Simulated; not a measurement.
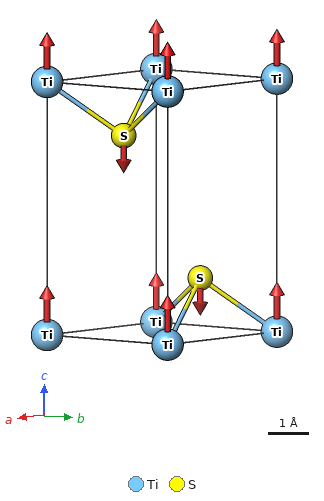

One vibrational mode of solid TiS₂ at the zone centre. The red arrows give the relative displacements of the atoms. The picture is a ball-and-stick view of the cell of the calculation, seen from a free direction.

These are results of DFT PBE, scalar-relativistic, plane waves, PAW, not measurements. (plane-wave cutoff 420 eV; k-point mesh 18 × 18 × 8; occupations fermi dirac; smearing width 0.15 eV; no spin polarisation)

The frequencies depend somewhat on the k-mesh and the smearing.

**Give the symmetry, activity and frequency of this mode.**

This is the A₂u mode at 44.5 meV, the highest optical level, infrared-active by symmetry. The Ti sublattice moves against the S sublattice, along c; the kinetic energy is shared as Ti 57 %, S 43 %. In this calculation the crystal has no gap, so free carriers would screen its infrared response.

Limits of the set-up: without a dispersion correction the spacing of layers or molecules that only dispersion holds together is unreliable.

Time and hardware: the PBE phonon run behind this took 36 min of wall time on one thread of Intel Xeon 6975P-C (Granite Rapids), with a peak memory of 2.5 GiB. The host was shared, so the time is rough. The program was a development build.
